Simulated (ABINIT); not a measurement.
Run report: Co, geometry relaxation (part 1 of 3)

Co (P6₃/mmc, 2 atoms in the cell), computed with Kohn-Sham DFT of a periodic cell, LDA, JTH PAW LDA v2.0, spin-polarised (ABINIT 10.8.3).

The structure derives from a Materials Project entry.

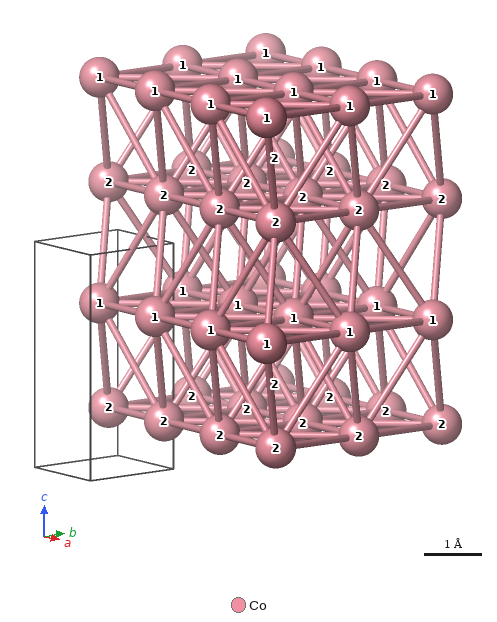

Figure 1. The structure as given in the input (ball-and-stick view of the cell of the calculation, repeated 4 × 3 × 2, seen slightly off an axis; atoms are numbered from 1 in the order of the input). An atom can appear more than once, as a periodic image. Near neighbours in the periodic cell (some may lie outside the picture): Co has 12 Co at 2.47 Å.

**Key numbers**

| quantity | value |
| --- | --- |
| outcome | converged |
| space group (tolerance 0.01 Å) | P6₃/mmc (194) |
| electrons treated | 34 |
| free energy | −7975.0225 eV |
| Fermi energy | 15.458 eV |
| gap on the k-point mesh | none (metallic) |
| net moment of the cell | 2.94 μB |
| pressure | −0.03 GPa |
| final volume | 20.02 Å³ |
| largest force (length of the vector) at the end | under 0.001 eV/Å |
| final cell | a = 2.430 Å, b = 2.430 Å, c = 3.916 Å, α = 90.00°, β = 90.00°, γ = 120.00° |
| hardware | 1 thread of Intel Xeon (Granite Rapids), 64 GiB of memory available, shared host |

**The input**
```
# Pseudopotentials
pp_dirpath "./"
pseudos "Co.LDA_PW-JTH.xml"

# Structure
acell 3*1.0
rprim
     4.6714027971     0.0000000000     0.0000000000
    -2.3357013986     4.0455534936     0.0000000000
     0.0000000000     0.0000000000     7.5988610189
ntypat 1
znucl 27
natom 2
typat 1 1
xred
     0.6666666667     0.3333333333     0.7500000000
     0.3333333333     0.6666666667     0.2500000000
chkprim 0
chksymtnons 0
tolsym 1.0e-6

# Plane-wave basis
ecut 26.0
pawecutdg 48.0

# k points
kptopt 1
ngkpt 7 7 4
nshiftk 1
shiftk 0.0 0.0 0.0

# Exchange and correlation
ixc 7

# Bands and occupations
nband 22
occopt 3
tsmear 0.00183747

# Spin
nsppol 2
spinat
     0.0000000000     0.0000000000     2.0000000000
     0.0000000000     0.0000000000     2.0000000000

# SCF cycle
nstep 100
tolvrs 1.0e-9

# Output
iomode 3
prtwf 0
prtden 0
prteig 0
prtebands 0
enunit 1

# Relaxation
ionmov 2
ntime 60
tolmxf 0.0002
optcell 2
dilatmx 1.08
ecutsm 0.5
```

Launched with:
```bash
abinit run.abi > log 2>&1
```

**The program's output**
```
.Version 10.8.3 of ABINIT
 Symmetries : space group P6_3/m m c (#194); Bravais hP (primitive hexag.)
================================================================================
 Values of the parameters that define the memory need of the present run
     intxc =       0    ionmov =       2      iscf =      17    lmnmax =      18
     lnmax =       6     mgfft =      40  mpssoang =       3    mqgrid =    3001
     natom =       2  nloc_mem =       2    nspden =       2   nspinor =       1
    nsppol =       2      nsym =      24    n1xccc =       1    ntypat =       1
    occopt =       3   xclevel =       1
       mpw =        1162          nfft =       23040          nkpt =          24
 PAW method is used; the additional fine FFT grid is defined by:
   mgfftf=        54    nfftf =     55296
================================================================================
================================================================================

--------------------------------------------------------------------------------
------------- Echo of variables that govern the present computation ------------
--------------------------------------------------------------------------------
 -outvars: echo values of preprocessed input variables --------
            acell      1.0000000000E+00  1.0000000000E+00  1.0000000000E+00 Bohr
              amu      5.89332000E+01
          chkprim           0
      chksymtnons           0
          dilatmx      1.08000000E+00
             ecut      2.60000000E+01 Hartree
           ecutsm      5.00000000E-01 Hartree
           enunit           1
           ionmov           2
              ixc           7
         kptrlatt        7    0    0      0    7    0      0    0    4
          kptrlen      3.03954441E+01
            natom           2
            nband          22
            ngfft          24      24      40
          ngfftdg          32      32      54
             nkpt          24
           nspden           2
           nsppol           2
            nstep         100
             nsym          24
            ntime          60
           ntypat           1
           occopt           3
          optcell           2
        pawecutdg      4.80000000E+01 Hartree
           prtden           0
        prtebands           0
           prteig           0
            prtwf           0
            rprim      4.6714027971E+00  0.0000000000E+00  0.0000000000E+00
                      -2.3357013986E+00  4.0455534936E+00  0.0000000000E+00
                       0.0000000000E+00  0.0000000000E+00  7.5988610189E+00
          spgroup         194
           spinat      0.0000000000E+00  0.0000000000E+00  2.0000000000E+00
                       0.0000000000E+00  0.0000000000E+00  2.0000000000E+00
           tolmxf      2.00000000E-04
           tolsym      1.00000000E-06
           tolvrs      1.00000000E-09
           tsmear      1.83747000E-03 Hartree
            typat      1  1
           useylm           1
           xangst      1.2359999507E+00  7.1360490428E-01  3.0158580580E+00
                      -1.7639523111E-11  1.4272098086E+00  1.0052860193E+00
            xcart      2.3357013985E+00  1.3485178312E+00  5.6991457642E+00
                      -3.3333867671E-11  2.6970356624E+00  1.8997152547E+00
             xred      6.6666666667E-01  3.3333333333E-01  7.5000000000E-01
                       3.3333333333E-01  6.6666666667E-01  2.5000000000E-01
            znucl       27.00000

================================================================================

 chkinp: Checking input parameters for consistency.

================================================================================
== DATASET  1 ==================================================================

--- !DatasetInfo
iteration_state: {dtset: 1, }
dimensions: {natom: 2, nkpt: 24, mband: 22, nsppol: 2, nspinor: 1, nspden: 2, mpw: 1162, }
cutoff_energies: {ecut:  26.0, pawecutdg:  48.0, }
electrons: {nelect:   3.40000000E+01, charge:   0.00000000E+00, occopt:   3.00000000E+00, tsmear:   1.83747000E-03, }
meta: {optdriver: 0, ionmov: 2, optcell: 2, iscf: 17, paral_kgb: 0, }
...

 Exchange-correlation functional for the present dataset will be:
  LDA: Perdew-Wang 92 LSD fit to Ceperley-Alder data - ixc=7
  J.P.Perdew and Y.Wang, PRB 45, 13244 (1992)

 Real(R)+Recip(G) space primitive vectors, cartesian coordinates (Bohr,Bohr^-1):
 R(1)=  4.6714028  0.0000000  0.0000000  G(1)=  0.2140685  0.1235925  0.0000000
 R(2)= -2.3357014  4.0455535  0.0000000  G(2)=  0.0000000  0.2471850  0.0000000
 R(3)=  0.0000000  0.0000000  7.5988610  G(3)=  0.0000000  0.0000000  0.1315987
 Unit cell volume ucvol=  1.4360639E+02 bohr^3
 Angles (23,13,12)=  9.00000000E+01  9.00000000E+01  1.20000000E+02 degrees

 Coarse grid specifications (used for wave-functions):

 getcut: wavevector=  0.0000  0.0000  0.0000  ngfft=  24  24  40
         ecut(hartree)=     30.326   => boxcut(ratio)=   2.07247

 Fine grid specifications (used for densities):

 getcut: wavevector=  0.0000  0.0000  0.0000  ngfft=  32  32  54
         ecut(hartree)=     55.987   => boxcut(ratio)=   2.03373

--- Pseudopotential description ------------------------------------------------
- pspini: atom type   1  psp file is ./Co.LDA_PW-JTH.xml
 Pseudopotential format is: paw10
 basis_size (lnmax)=  6 (lmn_size= 18), orbitals=   0   0   1   1   2   2
 Spheres core radius: rc_sph= 2.10903434
 Shapefunction is SIN type: shapef(r)=[sin(pi*r/rshp)/(pi*r/rshp)]**2
 Radius for shape functions =  1.60384542
 Compensation charge density is not taken into account in XC energy/potential

   9.92764661E+02                                ecore*ucvol(ha*bohr**3)
--------------------------------------------------------------------------------

================================================================================

=== [ionmov= 2] Broyden-Fletcher-Goldfarb-Shanno method (forces)
================================================================================

--- Iteration: ( 1/60) Internal Cycle: (1/1)
--------------------------------------------------------------------------------

---SELF-CONSISTENT-FIELD CONVERGENCE--------------------------------------------

--- !BeginCycle
iteration_state: {dtset: 1, itime: 1, icycle: 1, }
solver: {iscf: 17, nstep: 100, nline: 4, wfoptalg: 10, }
tolerances: {tolvrs: 1.00E-09, }
...

     iter   Etot(hartree)      deltaE(h)  residm     nres2   difmagsph maxmagsph
 ETOT  1  -288.29502084951    -2.883E+02 3.063E+01 1.315E+02 4.702E-01 4.702E-01
 ETOT  2  -293.06790765992    -4.773E+00 2.711E-01 1.015E+01 6.665E-01 1.137E+00
 ETOT  3  -293.07144283381    -3.535E-03 1.619E-01 1.400E+00 1.739E-01 1.311E+00
 ETOT  4  -293.07276454145    -1.322E-03 1.973E-02 4.915E+00 1.099E-01 1.421E+00
 ETOT  5  -293.07371512386    -9.506E-04 1.119E-02 8.425E-01 3.354E-02 1.454E+00
 ETOT  6  -293.07490504103    -1.190E-03 2.171E-03 1.343E-01 9.770E-02 1.552E+00
 ETOT  7  -293.07444786837     4.572E-04 4.929E-03 1.092E-01 7.136E-03 1.559E+00
 ETOT  8  -293.07446411316    -1.624E-05 1.587E-03 1.812E-02 1.460E-02 1.574E+00
 ETOT  9  -293.07444356556     2.055E-05 1.581E-03 3.275E-03 5.628E-04 1.574E+00
 ETOT 10  -293.07443807101     5.495E-06 2.943E-04 1.017E-05 1.033E-03 1.575E+00
 ETOT 11  -293.07443820883    -1.378E-07 4.631E-04 2.074E-05 2.663E-04 1.575E+00
 ETOT 12  -293.07443819773     1.110E-08 8.452E-05 2.630E-06 1.365E-04 1.575E+00
 ETOT 13  -293.07443819767     6.867E-11 1.267E-04 6.485E-08 4.486E-05 1.575E+00
 ETOT 14  -293.07443819783    -1.644E-10 2.240E-05 3.828E-08 2.255E-06 1.575E+00
 ETOT 15  -293.07443819780     2.626E-11 3.436E-05 1.159E-09 9.354E-07 1.575E+00
 ETOT 16  -293.07443819781    -1.705E-12 5.981E-06 5.364E-10 4.626E-07 1.575E+00

 At SCF step   16       nres2   =  5.36E-10 < tolvrs=  1.00E-09 =>converged.

 Cartesian components of stress tensor (hartree/bohr^3)
  sigma(1 1)=  4.66935907E-04  sigma(3 2)=  0.00000000E+00
  sigma(2 2)=  4.66935907E-04  sigma(3 1)=  0.00000000E+00
  sigma(3 3)=  5.31198308E-04  sigma(2 1)=  6.00743527E-13

--- !ResultsGS
iteration_state: {dtset: 1, itime: 1, icycle: 1, }
comment   : Summary of ground state results
lattice_vectors:
- [  4.6714028,   0.0000000,   0.0000000, ]
- [ -2.3357014,   4.0455535,   0.0000000, ]
- [  0.0000000,   0.0000000,   7.5988610, ]
lattice_lengths: [   4.67140,    4.67140,    7.59886, ]
lattice_angles: [ 90.000,  90.000, 120.000, ] # degrees, (23, 13, 12)
lattice_volume:   1.4360639E+02
convergence: {deltae: -1.705E-12, res2:  5.364E-10, residm:  5.981E-06, diffor: null, }
etotal    :  -2.93074438E+02
entropy   :   0.00000000E+00
fermie    :   5.25626581E-01
cartesian_stress_tensor: # hartree/bohr^3
- [  4.66935907E-04,   6.00743527E-13,   0.00000000E+00, ]
- [  6.00743527E-13,   4.66935907E-04,   0.00000000E+00, ]
- [  0.00000000E+00,   0.00000000E+00,   5.31198308E-04, ]
pressure_GPa:  -1.4368E+01
xred      :
- [  6.6667E-01,   3.3333E-01,   7.5000E-01, Co]
- [  3.3333E-01,   6.6667E-01,   2.5000E-01, Co]
cartesian_forces: # hartree/bohr
- [  0.00000000E+00,   5.32465133E-28,  -0.00000000E+00, ]
- [  0.00000000E+00,  -5.32465133E-28,  -0.00000000E+00, ]
force_length_stats: {min:   5.32465133E-28, max:   5.32465133E-28, mean:   5.32465133E-28, }
...

 Integrated electronic and magnetization densities in atomic spheres:
 ------------------------------------------------------------------------------------------------------------
 Radius=ratsph(iatom), smearing ratsm=  0.0000. Diff(up-dn)=approximate z local magnetic moment.
    Atom    Radius    up_density   dn_density  Total(up+dn)  Diff(up-dn)
    1 Co   2.10903     8.579434     7.004402     15.583835     1.575032
    2 Co   2.10903     8.579434     7.004402     15.583835     1.575032
 ------------------------------------------------------------------------------------------------------------
  Sum:                17.158867    14.008803     31.167670     3.150064
 Total magnetization (from the atomic spheres):                3.150064
 Total magnetization (exact up - dn):                          3.046558

---OUTPUT-----------------------------------------------------------------------

 Cartesian coordinates (xcart) [bohr]
  2.33570139853333E+00  1.34851783120000E+00  5.69914576417500E+00
 -3.33338676705035E-11  2.69703566240000E+00  1.89971525472500E+00
 Reduced coordinates (xred)
  6.66666666666666E-01  3.33333333333333E-01  7.50000000000000E-01
  3.33333333333333E-01  6.66666666666666E-01  2.50000000000000E-01
 Cartesian forces (fcart) [Ha/bohr]; max,rms= 5.32465E-28 3.07419E-28 (free atoms)
  0.00000000000000E+00  5.32465132875214E-28 -0.00000000000000E+00
  0.00000000000000E+00 -5.32465132875214E-28 -0.00000000000000E+00
 Gradient of E wrt nuclear positions in reduced coordinates (gred)
  0.00000000000000E+00 -2.15411617852351E-27 -0.00000000000000E+00
  0.00000000000000E+00  2.15411617852351E-27 -0.00000000000000E+00
 Scale of Primitive Cell (acell) [bohr]
  1.00000000000000E+00  1.00000000000000E+00  1.00000000000000E+00
 Real space primitive translations (rprimd) [bohr]
  4.67140279710000E+00  0.00000000000000E+00  0.00000000000000E+00
 -2.33570139860000E+00  4.04555349360000E+00  0.00000000000000E+00
  0.00000000000000E+00  0.00000000000000E+00  7.59886101890000E+00
 Unitary Cell Volume (ucvol) [Bohr^3]=  1.43606390352535E+02
 Angles (23,13,12)= [degrees]
  9.00000000000000E+01  9.00000000000000E+01  1.20000000000521E+02
 Lengths [Bohr]
  4.67140279710000E+00  4.67140279712649E+00  7.59886101890000E+00
 Stress tensor in cartesian coordinates (strten) [Ha/bohr^3]
  4.66935907313774E-04  6.00743526748984E-13  0.00000000000000E+00
  6.00743526748984E-13  4.66935907272537E-04  0.00000000000000E+00
  0.00000000000000E+00  0.00000000000000E+00  5.31198307529915E-04
 Total energy (etotal) [Ha]= -2.93074438197806E+02

--- Iteration: ( 2/60) Internal Cycle: (1/1)
--------------------------------------------------------------------------------

---SELF-CONSISTENT-FIELD CONVERGENCE--------------------------------------------

--- !BeginCycle
iteration_state: {dtset: 1, itime: 2, icycle: 1, }
solver: {iscf: 17, nstep: 100, nline: 4, wfoptalg: 10, }
tolerances: {tolvrs: 1.00E-09, }
...

     iter   Etot(hartree)      deltaE(h)  residm     nres2   difmagsph maxmagsph
 ETOT  1  -293.22239429768    -2.932E+02 7.470E+01 1.699E+02 1.415E+00 1.415E+00
 ETOT  2  -293.41473778724    -1.923E-01 1.346E+00 3.846E+02 1.886E-01 1.226E+00
 ETOT  3  -293.06517859426     3.496E-01 1.842E-01 9.810E-01 2.677E-01 1.494E+00
 ETOT  4  -293.07656712020    -1.139E-02 2.858E-02 3.125E-01 2.186E-02 1.516E+00
 ETOT  5  -293.07645113043     1.160E-04 4.999E-04 2.994E-02 1.497E-02 1.531E+00
 ETOT  6  -293.07646972909    -1.860E-05 3.941E-04 5.383E-03 5.062E-03 1.536E+00
 ETOT  7  -293.07648019822    -1.047E-05 5.082E-05 9.532E-04 3.443E-03 1.539E+00
 ETOT  8  -293.07647995845     2.398E-07 1.102E-05 2.610E-04 1.294E-03 1.541E+00
 ETOT  9  -293.07647996660    -8.156E-09 2.600E-06 1.725E-05 2.974E-04 1.540E+00
 ETOT 10  -293.07647996524     1.363E-09 2.229E-06 1.793E-06 9.492E-05 1.541E+00
 ETOT 11  -293.07647996515     9.192E-11 5.406E-07 1.801E-07 2.755E-05 1.541E+00
 ETOT 12  -293.07647996508     6.327E-11 6.135E-07 9.546E-09 7.900E-06 1.541E+00
 ETOT 13  -293.07647996508     3.240E-12 1.770E-07 1.559E-10 1.050E-06 1.541E+00

 At SCF step   13       nres2   =  1.56E-10 < tolvrs=  1.00E-09 =>converged.

 Cartesian components of stress tensor (hartree/bohr^3)
  sigma(1 1)=  1.24051188E-04  sigma(3 2)=  0.00000000E+00
  sigma(2 2)=  1.24051188E-04  sigma(3 1)=  0.00000000E+00
  sigma(3 3)=  1.91583478E-04  sigma(2 1)=  6.51584208E-13
```
